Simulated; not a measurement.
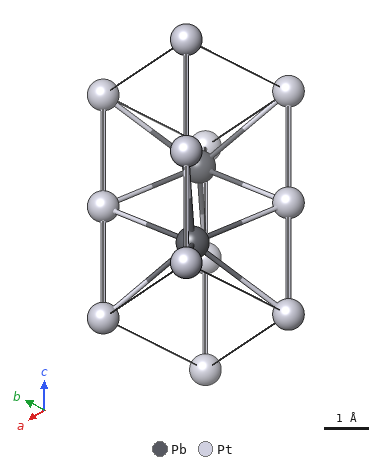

The figure gives a ball-and-stick picture of the atoms, viewed from a general direction. Atoms at the boundary of the conventional unit cell (the box) are drawn once for each face, edge or corner they touch.

- Formula: PtPb.
- It is primitive hexagonal, space group P6_3/mmc (No. 194).
- This arrangement goes by the name nickel arsenide (NiAs) type.
- With Z = 2, the cell contains 2 Pt, 2 Pb.
- The Pb atoms are each bonded to six Pt at about 2.8 Å. Each Pt atom is coordinated by six Pb and two Pt in a distorted cubic arrangement (about 2.8 Å to Pb, 2.7 Å to Pt).
- The bonds build a three-dimensional framework.

The structure comes from a structure as deposited in the Crystallography Open Database, with elements exchanged, so it need not be a known form of the compound. The picture shows the end point of a geometry optimisation with DFT PBEsol, scalar-relativistic, plane waves, PAW.

Run time: the PBEsol cell relaxation behind this (4 atoms in its input) took 1.9 min on one thread of Arm Neoverse V1, with a peak memory of 0.53 GiB. The host was shared, so the time is rough. The program was a development build.
